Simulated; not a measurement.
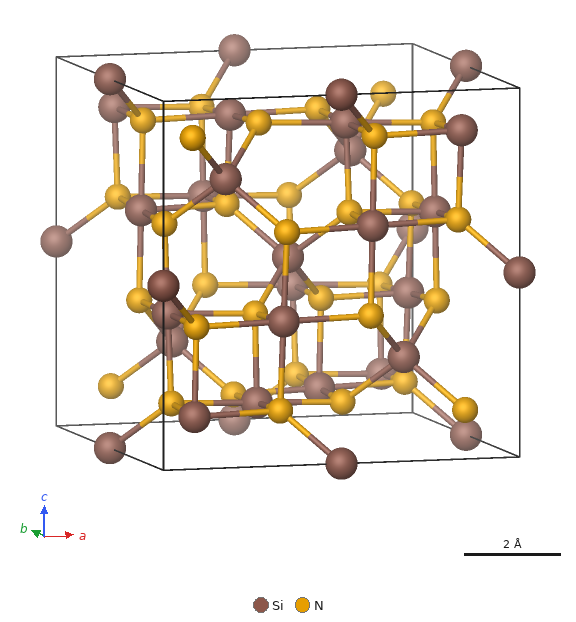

Fig. 1: The input geometry (ball-and-stick view of the cell 4 times as large as that of the calculation, set on its symmetry axes, seen slightly off an axis). An atom can appear more than once, as a periodic image. Near neighbours in the periodic cell (some may lie outside the picture): Si has 6 N at 1.89 Å; Si has 4 N at 1.79 Å; N has 4 Si at 1.79 to 1.89 Å.

## Band-structure calculation, with input and output: Si3N4

Si3N4 (Fd-3m, 14 atoms in the cell), computed with DFT PBEsol, scalar-relativistic, plane waves, PAW, no spin polarisation.

The structure derives from a Materials Project entry.

## Output
```
scf.n_extra_bands = 35 over 32 filled bands (N_el = 64.0): the run solves 67 bands
Engine: dft, x86_64-unknown-linux-gnu
Pseudopotentials: kind: paw
Pseudopotential: Si, paw, valence charge 4, recommended cutoff 420 eV (normal), Si.paw
Pseudopotential: N, paw, valence charge 5, recommended cutoff 420 eV (normal), N.paw
Functional definition: PBEsol
  exchange = pbesol_x
  correlation = pbesol_c
Crystal: 14 atoms, lattice volume = 118.148 Å³
Basis set: ecut = 420 eV, 2277 PW (Γ), exchange–correlation on 80×80×80 points (8 copies of the dense FFT grid, shifted against one another)
Bands: 67, of which v1, the nominal top of the filled ones, is band 32 counted from 1 (31 counted from 0)
Symmetry: 48 space group operations
Space group: Fd-3m (ITA 227), of the structure as read, at distance tolerance 4.9e-5 Å
k-points: 16 of 216
Non-local potential: Si, projectors of the file, l = 0: 2, l = 1: 2, l = 2: 2
Non-local potential: N, projectors of the file, l = 0: 2, l = 1: 2, l = 2: 1
PAW form: soft (Blöchl's): semilocal exchange-correlation on the pseudo side does not see the compensation charge
PAW frozen core: Si, regenerated for the run's functional, and the local potential with it (the file was generated under x = pbe(κ = 0.804, μ = 0.2195149727645171), c = pbe(β = 0.06672455060314922))
PAW frozen core: N, regenerated for the run's functional, and the local potential with it (the file was generated under x = pbe(κ = 0.804, μ = 0.2195149727645171), c = pbe(β = 0.06672455060314922))
PAW one-centre angular grid: Si, 110 points (default); XC on 64 Gauss nodes
PAW one-centre angular grid: N, 110 points (default); XC on 64 Gauss nodes
Initial density: superposition of atomic densities (neutral atoms: chi_scale 0, normalization atom), corrected by the library's trained network
Initial wavefunctions: pseudopotential atomic-orbital guess
Functional: x = pbesol(κ = 0.804, μ = 0.12345679012345678), c = pbesol(β = 0.046)
SCF iter   1: F=—  HF=-6772.746841 eV  |F-HF|=—  |Δ(HF+E_count)|=         —  Δρ=1.35e-2  dr2=2.08e-1  ethr=1.77e-3  ⟨swp⟩=5.9  Hψ=5259  notcnv=0  defer=89
preconditioner: auto → Resta (q_TF=auto, 2.463 Å⁻¹)  ε∞=3.3  [insulator: Δε(μ)=3.095 eV  Ē_g=18.145 eV  σ=0.020 eV  W_gap=1.00  n_scr=26 (ndim 8)  ℏωp=27.3 eV  f_vac=0.000  D(μ)=0.00/eV (n_scr^D=0)  ε∞_Penn≈3.3]
SCF iter   2: F=—  HF=-6772.693193 eV  |F-HF|=—  |Δ(HF+E_count)|=   5.36e-2  Δρ=5.89e-3  dr2=4.26e-2  ethr=3.26e-4  ⟨swp⟩=1.7  Hψ=1294  notcnv=0  defer=427
SCF iter   3: F=—  HF=-6772.680836 eV  |F-HF|=—  |Δ(HF+E_count)|=   1.24e-2  Δρ=8.10e-4  dr2=3.87e-4  ethr=6.65e-5  ⟨swp⟩=2.2  Hψ=1150  notcnv=0  defer=468
SCF iter   4: F=—  HF=-6772.680782 eV  |F-HF|=—  |Δ(HF+E_count)|=   5.36e-5  Δρ=1.78e-4  dr2=2.81e-5  ethr=6.04e-7  ⟨swp⟩=2.7  Hψ=1106  notcnv=0  defer=468
SCF iter   5: F=—  HF=-6772.680768 eV  |F-HF|=—  |Δ(HF+E_count)|=   1.42e-5  Δρ=1.85e-5  dr2=3.12e-7  ethr=4.40e-8  ⟨swp⟩=2.1  Hψ=1115  notcnv=0  defer=468
SCF iter   6: F=-6772.680768 eV  HF=-6772.680768 eV  |F-HF|=2.74e-9  |Δ(HF+E_count)|=   1.55e-7  Δρ=2.52e-6  dr2=7.11e-9  ethr=1.56e-10  ⟨swp⟩=14.5  Hψ=7719  notcnv=0
SCF 1 converged in 6 iterations: F = -6772.680768 eV  dr2 = 7.11e-9
  greatest PAW one-centre occupation: 0.786 electrons in one spin orbital (limit 2), on the N atom at site 11 (counted from 0), in its partial waves of l = 0
NSCF: frozen V_eff on 62 k-points
NSCF: frozen V_eff on 35 k-points
SCF converged after 6 iterations
Free energy (F): -6772.680768 eV
Harris-Foulkes:  -6772.680768 eV  (|F-HF|=2.74e-9)
Internal energy: -6772.680768 eV  (E = F + TS)
E sigma→0 (E₀):  -6772.680768 eV
Fermi energy:    12.501526 eV
--- Per-component energies (eV) ---
  E_band       = 264.775255
  E_kinetic    = 1354.995609
  E_local      = -1476.388056  (includes V_loc(G=0)·N_el)
  E_nonlocal   = 503.257701
  E_hartree    = 485.497706
  E_xc         = -823.766518
  E_vxc        = -915.865914  (∫ρ·V_xc dr)
  E_paw        = -3976.631310  (= ΣΔE_a)
  E_vpaw       = -172.221347  (= ΣTr[D̂ρ^β])
  E_aug_tail   = 0.000826  (compensation charges beyond the density's cutoff)
  E_ewald      = -2840.060881
  E_core_change = 0.414155  (= ΣΔE_core)
  E_smearing   = -0.000000  (= −TS)
  E_closure    = -0.000000  (closes the sum)
  Σ components = -6772.680768   (vs F -6772.680768, Δ=0.00e0)
--- Forces (eV/Å), atoms counted from 1 ---
  atom   1  Si    -0.00000000     0.00000000    -0.00000000
  atom   2  Si    -0.00000000     0.00000000    -0.00000000
  atom   3  Si    -0.00000000     0.00000000     0.00000000
  atom   4  Si    -0.00000000     0.00000000    -0.00000000
  atom   5  Si     0.00000000     0.00000000    -0.00000000
  atom   6  Si     0.00000000    -0.00000000     0.00000000
  atom   7  N     -0.03254970    -0.03254970    -0.03254970
  atom   8  N      0.03254970    -0.03254970    -0.03254970
  atom   9  N     -0.03254970    -0.03254970     0.03254970
  atom  10  N     -0.03254970     0.03254970    -0.03254970
  atom  11  N      0.03254970     0.03254970    -0.03254970
  atom  12  N      0.03254970    -0.03254970     0.03254970
  atom  13  N      0.03254970     0.03254970     0.03254970
  atom  14  N     -0.03254970     0.03254970     0.03254970
  max |Σ_I F_I| component: 1.04e-16 eV/Å
--- Stress (GPa, compression-positive) ---
       -5.284859       0.000000       0.000000
        0.000000      -5.284859      -0.000000
        0.000000       0.000000      -5.284859
  P = ⅓ Tr σ = -5.2849 GPa (-52.849 kbar)
--- Band table (eV; the first three rows and the last of 16) ---
  k-point 0: bands = ["-7.8739", "-4.5641", "-3.6345", "-3.6345", "-3.6345", "-2.6598", "-2.6598", "-2.6598", "0.3870", "1.4258", "1.9708", "1.9708", "1.9708", "3.6436", "3.6436", "6.7045", "6.7045", "6.7045", "8.5441", "8.5441", "8.5441", "9.0133", "9.0133", "9.0133", "10.1061", "10.1061", "10.7300", "10.7300", "10.7300", "10.8511", "10.8511", "10.8511", "14.1105", "14.1105", "14.1105", "15.6731", "16.7933", "17.5886", "18.2192", "18.2192", "18.5558", "18.5558", "18.5558", "20.3446", "20.3446", "20.3446", "22.0925", "22.0925", "22.0925", "22.2531", "22.2531", "23.2313", "23.2313", "23.2313", "24.5179", "25.4082", "25.4082", "25.4082", "26.5414", "27.1541", "27.1541", "27.1541", "27.1791", "27.1791", "28.7452", "28.7452", "28.7452"]
  k-point 1: bands = ["-7.7258", "-4.7459", "-3.9622", "-3.6082", "-3.6082", "-2.7720", "-2.7655", "-2.7655", "0.7567", "1.7308", "2.1728", "2.1728", "2.5646", "3.9043", "3.9043", "6.2076", "6.6313", "6.6313", "8.1421", "8.1421", "8.4520", "8.6285", "8.9170", "8.9170", "9.8444", "9.8444", "10.1102", "10.4927", "10.4927", "10.5893", "10.8091", "10.8091", "14.5046", "14.6168", "14.6168", "16.1798", "17.1783", "18.0443", "18.6634", "18.6634", "18.8504", "18.9936", "18.9936", "19.8537", "20.5936", "20.5936", "21.0753", "21.0753", "22.0916", "22.8531", "22.8531", "23.5097", "23.7378", "23.7378", "24.3937", "25.0262", "25.4472", "25.4472", "26.1766", "26.6024", "26.6024", "26.9013", "26.9013", "27.0222", "28.3754", "28.8959", "28.8959"]
  k-point 2: bands = ["-7.3048", "-5.4847", "-4.1353", "-3.5208", "-3.5208", "-3.0560", "-3.0036", "-3.0036", "1.4949", "2.4242", "2.7248", "2.7248", "3.9374", "4.3253", "4.3253", "5.4127", "6.4026", "6.4026", "7.1885", "7.7674", "7.7674", "8.4256", "8.4256", "8.4781", "8.8400", "9.1387", "9.1387", "10.2692", "10.3679", "10.3679", "10.6744", "10.6744", "15.2175", "15.6581", "15.6581", "17.3081", "17.4846", "18.4679", "18.4679", "18.7118", "19.5213", "19.8938", "20.2076", "20.2076", "20.8455", "20.8455", "21.7247", "21.7247", "21.9169", "23.4523", "23.4523", "23.5381", "24.1357", "24.1480", "24.1480", "24.7100", "24.7569", "24.7569", "25.1165", "25.7281", "25.7281", "26.4102", "26.4102", "26.7515", "27.4808", "27.9821", "27.9821"]
  k-point 15: bands = ["-6.1600", "-6.1600", "-4.8472", "-4.8472", "-3.3508", "-3.3508", "-2.6293", "-2.6293", "3.0790", "3.0790", "3.8142", "3.8142", "4.7127", "4.7127", "5.3852", "5.3852", "5.6637", "5.6637", "6.5347", "6.5347", "7.1836", "7.1836", "7.4970", "7.4970", "8.7857", "8.7857", "9.1450", "9.1450", "9.6751", "9.6751", "10.2780", "10.2780", "17.4318", "17.4318", "17.8301", "17.8301", "18.6997", "18.6997", "19.5623", "19.5623", "20.4079", "20.4079", "20.5519", "20.5519", "21.5321", "21.5321", "22.0255", "22.0255", "22.5472", "22.5472", "22.9605", "22.9605", "23.3076", "23.3076", "23.4240", "23.4240", "24.0745", "24.0745", "24.3839", "24.3839", "25.1040", "25.1040", "26.1229", "26.1229", "27.2477", "27.2477", "28.7060"]
--- Löwdin populations: 14 sites ---
  site symbol       q [e]
     0     Si      2.7019
     1     Si      2.7019
     2     Si      2.7019
     3     Si      2.7019
     4     Si      2.6609
     5     Si      2.6609
     6      N      5.8789
     7      N      5.8789
     8      N      5.8789
     9      N      5.8789
    10      N      5.8789
    11      N      5.8789
    12      N      5.8789
    13      N      5.8789
  spilling = 0.013115 (of n_electrons = 64.000000)
```

## File populations.tsv
```
# site	symbol	l	j	q
# orbitals = lowdin
# n_electrons = 64.000000
# spilling = 0.013115
0	Si	0_3S	-	0.797468
0	Si	1_3P	-	1.904407
1	Si	0_3S	-	0.797468
1	Si	1_3P	-	1.904407
2	Si	0_3S	-	0.797468
2	Si	1_3P	-	1.904407
3	Si	0_3S	-	0.797468
3	Si	1_3P	-	1.904407
4	Si	0_3S	-	0.863273
4	Si	1_3P	-	1.797618
5	Si	0_3S	-	0.863273
5	Si	1_3P	-	1.797618
6	N	0_2S	-	1.405310
6	N	1_2P	-	4.473608
7	N	0_2S	-	1.405310
7	N	1_2P	-	4.473608
8	N	0_2S	-	1.405310
8	N	1_2P	-	4.473608
9	N	0_2S	-	1.405310
9	N	1_2P	-	4.473608
10	N	0_2S	-	1.405310
10	N	1_2P	-	4.473608
11	N	0_2S	-	1.405310
11	N	1_2P	-	4.473608
12	N	0_2S	-	1.405310
12	N	1_2P	-	4.473608
13	N	0_2S	-	1.405310
13	N	1_2P	-	4.473608
```

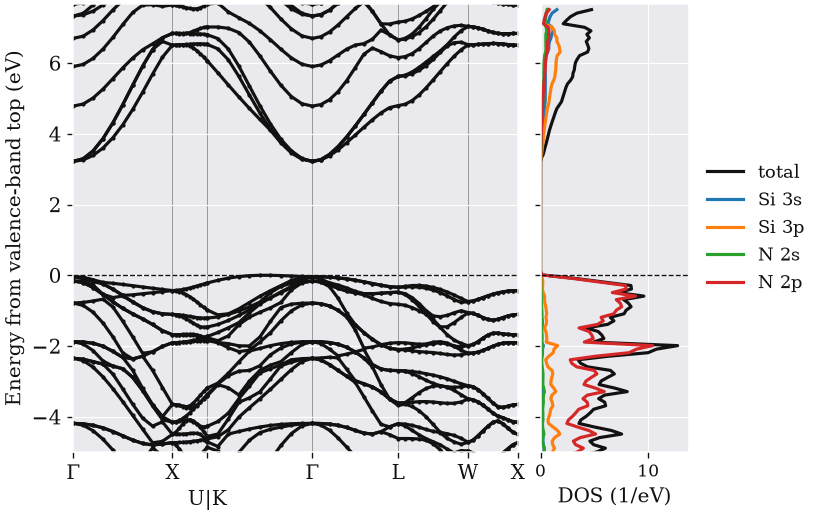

Fig. 2: Band structure along Γ–X–U|K–Γ–L–W–X and density of states (projected on Löwdin-orthogonalised atomic shells), with energies from the valence-band top. There is a gap of 3.22 eV on this path.

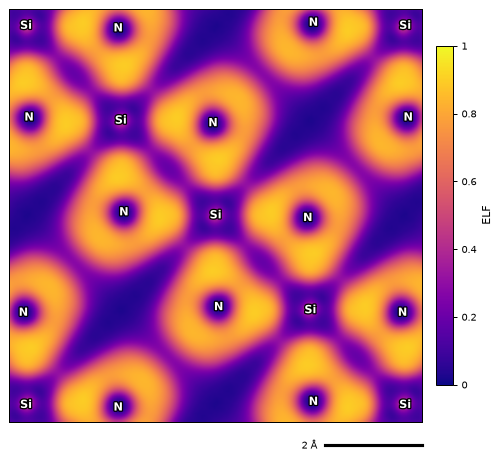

Fig. 3: ELF on the (010) plane of the conventional cell. Atoms in the plane: Si and N. In a PAW calculation such maps are meaningful between the atoms, not at the nuclei.

The run was set up as follows.

## The input
```yaml
crystal:
  lattice:
    - [0.0, 3.8946186242, 3.8946186242]
    - [3.8946186242, 0.0, 3.8946186242]
    - [3.8946186242, 3.8946186242, 0.0]
  atoms:
    - { symbol: Si, position: [0.125, 0.125, 0.625] }
    - { symbol: Si, position: [0.125, 0.625, 0.125] }
    - { symbol: Si, position: [0.625, 0.125, 0.125] }
    - { symbol: Si, position: [0.125, 0.125, 0.125] }
    - { symbol: Si, position: [0.75, 0.75, 0.75] }
    - { symbol: Si, position: [0.5, 0.5, 0.5] }
    - { symbol: "N", position: [0.3675422895, 0.3675422895, 0.3675422895] }
    - { symbol: "N", position: [0.3526268684, 0.8824577105, 0.8824577105] }
    - { symbol: "N", position: [0.8824577105, 0.8824577105, 0.3526268684] }
    - { symbol: "N", position: [0.8824577105, 0.3526268684, 0.8824577105] }
    - { symbol: "N", position: [0.3675422895, 0.3675422895, 0.8973731316] }
    - { symbol: "N", position: [0.3675422895, 0.8973731316, 0.3675422895] }
    - { symbol: "N", position: [0.8824577105, 0.8824577105, 0.8824577105] }
    - { symbol: "N", position: [0.8973731316, 0.3675422895, 0.3675422895] }
basis:
  ecutwfc: 420
kpoints:
  mp_grid: { grid: [6, 6, 6] }
  band_path:
    path:
      - [[0.0, 0.0, 0.0], [0.5, 0.0, 0.5], [0.625, 0.25, 0.625]]
      - [[0.375, 0.375, 0.75], [0.0, 0.0, 0.0], [0.5, 0.5, 0.5], [0.5, 0.25, 0.75], [0.5, 0.0, 0.5]]
    npoints: 10
hamiltonian:
  xc: pbesol
scf:
  occupations: { method: gaussian, width: 0.02 }
  n_extra_bands: 35
output:
  forces: true
  stress: true
  eigenvalues: true
  populations: true
  dos: { projected: true, de: 0.02, nscf_kmesh: { grid: [9, 9, 9] } }
  bader: false
  write_density: true
  write_potential: true
  elf: true
  volumetric_format: npy
```

Launch command:
```bash
dft run input.yaml --threads 4 --pin off --max-ram 10240MiB --backend cpu --events-out ev --progress --plain --runs-dir out
```

## Results in brief

| quantity | value |
| --- | --- |
| outcome | converged |
| space group (tolerance 0.01 Å) | Fd-3m (227) |
| electrons treated | 64 |
| free energy | −6772.6808 eV |
| Fermi energy | 12.502 eV |
| gap on the k-point mesh | 3.22 eV |
| gap on the band path | 3.22 eV |
| pressure | −5.28 GPa |
| largest force (length of the vector) | 0.056 eV/Å |
| hardware | 4 threads of Intel Xeon @ 2.50GHz (Skylake/Cascade Lake), 189 GiB of memory available, shared host |
| wall time | 18 s (CPU time 65 s) |
| peak memory | 0.64 GiB |

## Notes

The cell is under a tension of 5.3 GPa at this level, so it is not at its volume of zero pressure.
